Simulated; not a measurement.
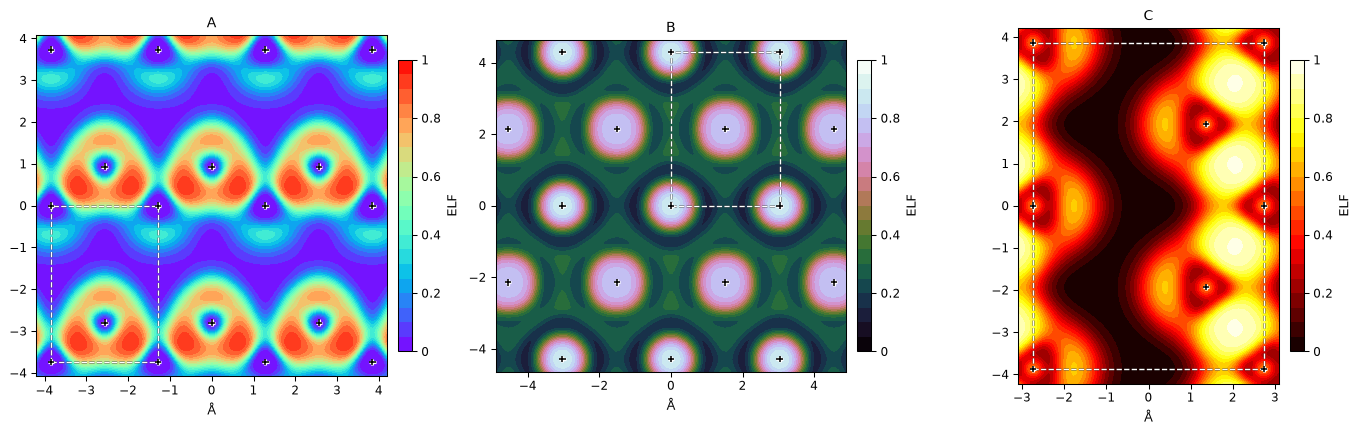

The ELF of 3 systems, each on a plane through atoms (crosses mark nuclei in the plane).

Method: DFT PBE, scalar-relativistic, plane waves, PAW.

System 1: BN, the (100) plane of the conventional cell. Space group I-4m2; a structure from a database of computed crystals, not necessarily the ambient phase; changed on purpose from its base cell (strain +0.0300 x Voigt [0, 0, 1, 0, 0, 0], atoms carried along); computed pressure about −10 GPa in this cell.

```
B N
1.0
     1.81235    1.81235    0.00000
    -1.81235    1.81235    0.00000
     0.00000    0.00000    3.73344
B N
2 2
Direct
  0.00000 0.00000 0.00000
  0.50000 0.50000 0.50000
  0.00000 0.50000 0.25000
  0.50000 0.00000 0.75000
```

System 2: Si, the (110) plane of the conventional cell. Space group Fd-3m.

```yaml
crystal:
  lattice:
    - [5.46976, 0.00000, 0.00000]
    - [0.00000, 5.46976, 0.00000]
    - [0.00000, 0.00000, 5.46976]
  atoms:
    - { symbol: Si, position: [0.00000, 0.00000, 0.00000] }
    - { symbol: Si, position: [0.50000, 0.50000, 0.00000] }
    - { symbol: Si, position: [0.50000, 0.00000, 0.50000] }
    - { symbol: Si, position: [0.00000, 0.50000, 0.50000] }
    - { symbol: Si, position: [0.25000, 0.25000, 0.25000] }
    - { symbol: Si, position: [0.75000, 0.75000, 0.25000] }
    - { symbol: Si, position: [0.75000, 0.25000, 0.75000] }
    - { symbol: Si, position: [0.25000, 0.75000, 0.75000] }
```

System 3: MnRh, the (110) plane of the conventional cell. Space group Pm-3m; started from the database_221 prototype, which need not be the ambient phase; spin-polarised.

```
Mn Rh
1.0
     3.03243    0.00000    0.00000
     0.00000    3.03243    0.00000
     0.00000    0.00000    3.03243
Mn Rh
1 1
Direct
  0.00000 0.00000 0.00000
  0.50000 0.50000 0.50000
```

Question: Which map belongs to which system?

Answer: Panel A is system 1, BN: the plane holds B and N. B–N (1.59 Å): the ELF peaks at about 0.95 between the atoms; a shared but strongly polarised pair. Panel B is system 3, MnRh: the plane holds Mn and Rh. Mn–Rh (2.63 Å): the ELF is about 0.30 at the midpoint (no localised pair shows between them). Panel C is system 2, Si: the plane holds Si. Si–Si (2.37 Å): the ELF peaks at about 0.95 between the atoms; a covalent bond.

Wall time of the runs with 2 atoms in the input: PBE single point (2 runs), 0.9 to 2.4 s each on one thread of Arm Neoverse V2; PBE cell relaxation, 1.7 min on one thread of Arm Neoverse V1. Launch command: `dft run input.yaml --threads 1 --pin off --max-ram 2560MiB --backend cpu --events-out ev --progress --plain --runs-dir out`. Each time covers all that its run computed. The hosts were shared, and the program was a development build.
